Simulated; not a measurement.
Start from this file.

```yaml
crystal:
  lattice:
    - [3.46865, 0.00000, 0.00000]
    - [-1.73433, 3.00394, 0.00000]
    - [0.00000, 0.00000, 5.34744]
  atoms:
    - { symbol: Hf, position: [0.00000, 0.00000, 0.00000] }
    - { symbol: S, position: [0.66667, 0.33333, 0.72554] }
    - { symbol: S, position: [0.33333, 0.66667, 0.27446] }
```

Question: Summarise the structure in words.

Answer: Its composition is HfS$_{2}$. It is primitive hexagonal, space group P-3m1 (No. 164). This arrangement goes by the name cadmium iodide (CdI₂, 1T) type. Counting shared atoms by their share gives 1 Hf, 2 S, or 3 atoms. Hf sits among six S in an octahedral arrangement at 2.48 Å. S is coordinated by three Hf in a trigonal pyramidal arrangement at 2.48 Å. Some metal-metal contacts may not be counted. The contacts within bonding distance build HfS2 layers parallel to (001).

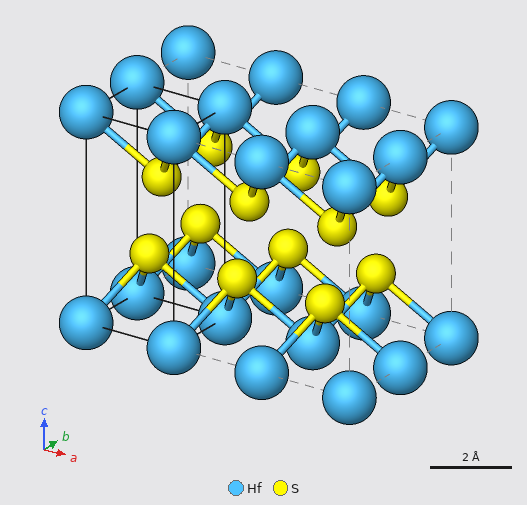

Drawn in the ball-and-stick manner and seen slightly off an axis. The picture spans 3×2×1 cells, one conventional unit cell being drawn with solid lines.

The structure was taken from a structure listed in the Materials Project. The cell was then strained or its atoms displaced on purpose. It was the input of a calculation with the program.

Run time: the LDA phonon run behind this took 6.2 min of wall time on one thread of AMD EPYC (Zen 3), with a peak memory of 1.4 GiB. Command: `dft run input.yaml --threads 1 --pin off --max-ram 3072MiB --backend cpu --events-out ev --progress --plain --runs-dir out`. The host was shared, and the program was a development build.
